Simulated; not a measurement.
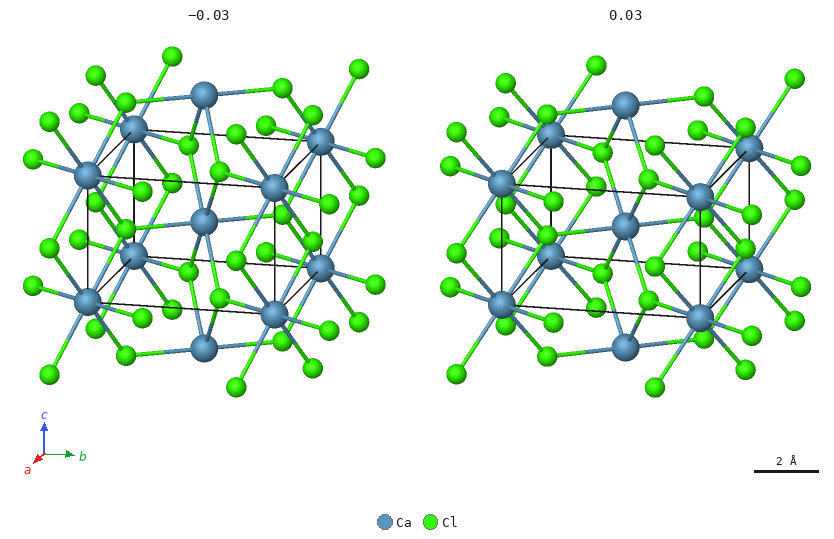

A crystal of CaCl2 (set up in Pnnm), under biaxial strain in the a–b plane (c and atoms relaxed), with energies (extrapolated to zero smearing) counted from the relaxed crystal, which is the row at zero. The picture shows the first and the last member. A ball-and-stick model of the cell of the calculation, seen slightly off an axis.

Computed with an electronic-structure code: DFT LDA, scalar-relativistic, plane waves, PAW. Settings: plane-wave cutoff 420 eV; k-point mesh 4 × 4 × 6; occupations gaussian; smearing width 0.02 eV; no spin polarisation; force threshold 0.008 eV/Å.

| strain | energy (meV/atom) | a (Å) | b (Å) | c (Å) | band gap (eV) |
| --- | --- | --- | --- | --- | --- |
| −0.03 | 8.22 | 5.843 | 6.118 | 4.153 | 5.08 |
| −0.02 | 3.58 | 5.903 | 6.181 | 4.115 | 5.12 |
| −0.01 | 0.88 | 5.963 | 6.244 | 4.080 | 5.15 |
| 0.0 | 0.00 | 6.023 | 6.307 | 4.047 | 5.18 |
| 0.01 | 0.79 | 6.084 | 6.370 | 4.018 | 5.20 |
| 0.02 | ? | ? | ? | ? | ? |
| 0.03 | 6.72 | 6.204 | 6.496 | 3.972 | 5.10 |

**Fill in the missing row.**

A parabola through three neighbouring rows (0.0, 0.01, 0.03) gives, with Lagrange weights, (−0.3333)(0.00) + (1.0000)(0.79) + (0.3333)(6.72) = 3.03 meV/atom. The calculation gives 3.09 meV/atom (a = 6.144 Å, b = 6.433 Å, c = 3.994 Å). The estimate is 0.06 meV/atom too low. For the gap a parabola through the rows 0.0, 0.01, 0.03 gives 5.17 eV, and the calculation 5.17 eV (semilocal gaps, lower than measured ones as a rule). From the first member to the last: Ca–Cl 2.636 → 2.719 Å, Ca–Cl 2.674 → 2.681 Å.

The whole series:

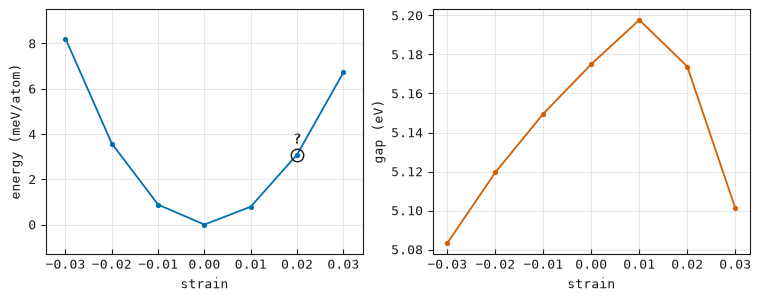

Each member starts from this one structure; whether another phase lies lower wasn't checked.

Wall-clock times with 6 atoms in the input, where recorded: LDA single point, 10 s; LDA cell relaxation (6 runs), 37 to 61 s each. They ran on one thread of Arm Neoverse V1. Launch command: `dft run input.yaml --threads 1 --pin off --max-ram 2560MiB --backend cpu --events-out ev --progress --plain --runs-dir out`. This isn't a like-for-like benchmark. The hosts were shared, so the times are rough. The program was a development build.
